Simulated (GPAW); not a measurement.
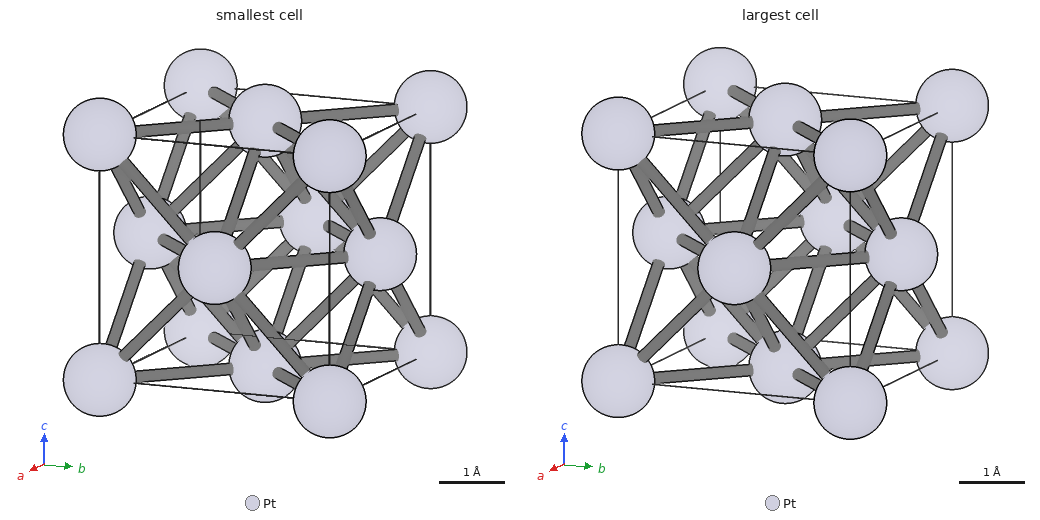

Pt, face-centred cubic (Cu type), space group Fm-3m (No. 225), relaxed (cell and atoms, zero pressure) with five choices of dispersion term on top of PBEsol; the smallest and the largest of the relaxed conventional cells are drawn to one scale (sticks follow a distance rule). The start was a structure as deposited in the Crystallography Open Database.

Alike in all runs: GPAW 26.7.0; functional PBEsol; potentials PAW data sets generated in the run's folder for this functional; cutoff 600 eV; k mesh 12 × 12 × 12 on the run's cell of 1 atom; occupations fermi-dirac, width 0.05 eV; no spin polarisation; no spin-orbit coupling. All runs are metallic.

| level | volume (Å³/atom) | a (Å) |
| --- | --- | --- |
| D3 | 14.62 | 3.881 |
| D4 | 14.81 | 3.898 |
| D3(BJ) | 14.62 | 3.881 |
| none | 15.02 | 3.917 |
| D3(BJ)-ATM | ? | ? |

What does D3(BJ)-ATM give?

Answer. Volume 14.74 Å³/atom; a 3.892 Å. That is between D3(BJ) and D4 in volume.

Order the levels by the relaxed volume, smallest first.

Answer. D3 and D3(BJ) (14.62 Å³/atom), D3(BJ)-ATM (14.74 Å³/atom), D4 (14.81 Å³/atom), none (15.02 Å³/atom). Rows within a few tenths of a per cent can't be told apart.

Caveat: later steps reuse the first step's grids; pairwise dispersion terms can overbind metals strongly; spin-orbit coupling is left out, which matters for Pt, if less for volumes and forces than for levels.

Timing: 5 timed runs behind this needed 23 to 36 s of wall time each (median 34 s), on one thread of Arm Neoverse V1. For example: PBEsol cell relaxation, 23 s; PBEsol+D3 cell relaxation, 33 s; PBEsol+D3(BJ) cell relaxation, 34 s; PBEsol+D4 cell relaxation, 36 s. Each time covers all that its run computed. The hosts were shared, so the times are rough.
